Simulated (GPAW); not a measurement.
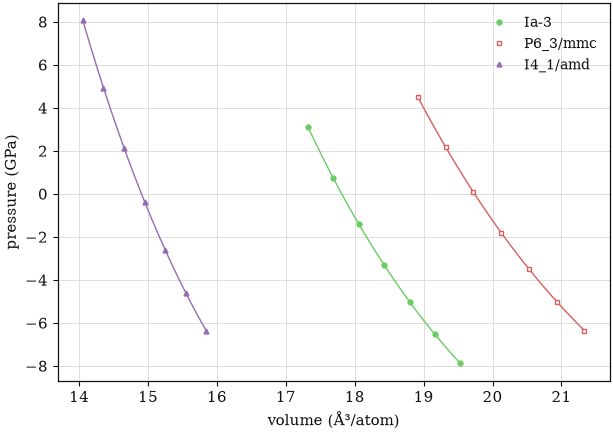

The figure shows the pressure against volume, with one curve for each structure, for Si.

Computed with GPAW 26.7.0: PAW DFT in plane waves, on a grid or in atomic orbitals, no spin polarisation; energies at scaled volumes of the given cell, shape and fractions fixed, counted from the fit's minimum, third-order Birch-Murnaghan fit. Level: LDA.

occupations Fermi–Dirac; smearing width 0.05 eV; potentials GPAW PAW data sets (gpaw data 1.2.1); wave cutoff 600 eV.

Settings that differ: Ia-3: k mesh 6×6×6; P6_3/mmc: k mesh 7×7×4; I4_1/amd: k mesh 9×9×9.

Give the values behind the plot as a table.

Ia-3:
```tsv
volume (Å³/atom)	pressure (GPa)
17.32	3.10
17.69	0.72
18.06	-1.41
18.43	-3.31
18.80	-5.02
19.16	-6.54
19.53	-7.89
```

P6_3/mmc:
```tsv
volume (Å³/atom)	pressure (GPa)
18.92	4.48
19.32	2.16
19.72	0.07
20.13	-1.81
20.53	-3.50
20.93	-5.01
21.33	-6.36
```

I4_1/amd:
```tsv
volume (Å³/atom)	pressure (GPa)
14.053	8.06
14.352	4.94
14.651	2.14
14.950	-0.37
15.249	-2.61
15.548	-4.61
15.847	-6.38
```

Caveats: the atomic fractions, and in a volume scan the shape, are frozen while scaling, which makes layered, chain and framework solids too stiff.

Timing: 3 timed runs behind this (LDA equation of state; inputs of 2 to 8 atoms) needed 89 s to 13 min of wall time each, on one thread of Arm Neoverse V2. The hosts were shared with other jobs, which can slow a run.
